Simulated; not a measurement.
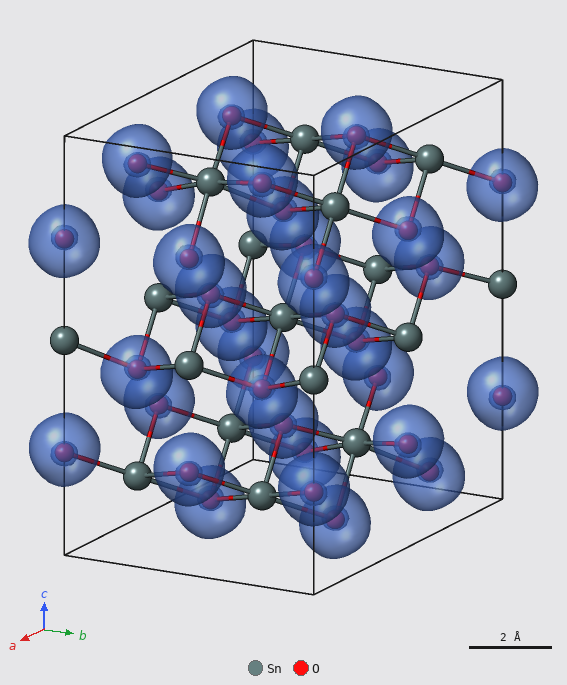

Figure 1: SnO2. Isosurface of the electron localisation function at 0.65 (blue), seen at an oblique angle. Only the valence region is drawn (cores and ρ < 0.01 e/Å³ removed). Sticks mark near contacts.

Space group R3m; a structure from a database of computed crystals, not necessarily the ambient phase; changed on purpose from its base cell (atom 1 (Sn) moved +0.150 A along Cartesian [0 0 1]); not relaxed (largest force 1.6 eV/Å).

The calculation used DFT LDA, scalar-relativistic, plane waves, PAW.

Where are the electrons localised?

The surface consists of 24 regions wrapped around O (the valence shell of each), counted in one cell of 36 atoms. Any copies at cell faces, edges or corners count once.

Values along some short contacts:
Sn–O (2.02 Å): the ELF peaks at about 0.80 in the valence shell of O, 0.6 Å from its nucleus, and is about 0.25 at the midpoint; no shared electron pair shows on this line. Sn–O (2.09 Å): the ELF peaks at about 0.80 in the valence shell of O, 0.6 Å from its nucleus, and is about 0.25 at the midpoint (no shared electron pair shows on this line).

Timing: the LDA single point behind this (12 atoms in its input) took 42 s (wall time) on one thread of Arm Neoverse V2, with a peak memory of 0.46 GiB. The command was `dft run input.yaml --threads 1 --pin off --max-ram 2560MiB --backend cpu --events-out ev --progress --plain --runs-dir out`. The host was shared, and the program was a development build.
